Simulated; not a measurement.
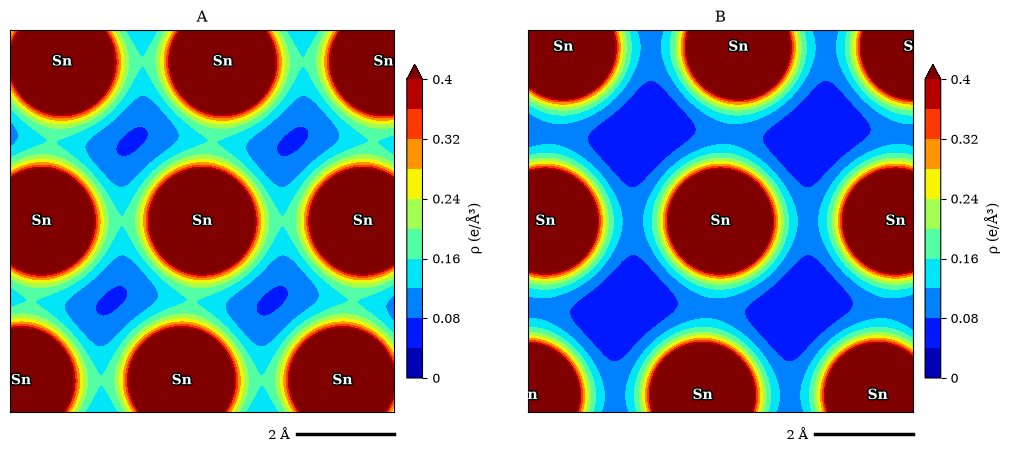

Sn. The valence electron density of two cells that differ in size and shape, on the (001) plane of each (indices in the axes of the calculation cell), at one length scale and on one colour scale; one has 23.3 and the other 30.7 Å³ an atom.

Space group I4/mmm.

The calculation used an electronic-structure code, DFT PBEsol, scalar-relativistic, plane waves, PAW.

In a PAW calculation such maps are meaningful between the atoms, not at the nuclei.

The larger cell:

```yaml
crystal:
  lattice:
    - [-1.69819, 1.69819, 2.66057]
    - [1.69819, -1.69819, 2.66057]
    - [1.69819, 1.69819, -2.66057]
  atoms:
    - { symbol: Sn, position: [0.00000, 0.00000, 0.00000] }
```

The smaller cell: a = 3.290 Å, b = 3.290 Å, c = 3.290 Å, α = 124.32°, β = 124.32°, γ = 82.66°.

Question: Which panel shows the smaller cell, and what does the compression change?

Answer: Panel A is the smaller cell, by 24 % in volume. From the larger cell to the smaller, one Sn–Sn contact goes from 3.58 to 3.29 Å, and the density at its midpoint from 0.11 to 0.16 e/Å³; the pressure goes from −6 to 10 GPa.

Time and hardware: of two timed runs behind this (PBEsol single point), the shorter needed 11 s of wall time and the longer 15 s, on 2 threads of Intel Xeon at 2.7 GHz. Launch command: `dft run input.yaml --threads 2 --pin off --max-ram 5120MiB --backend cpu --events-out ev --progress --plain --runs-dir out`. The hosts were shared, and the program was a development build.
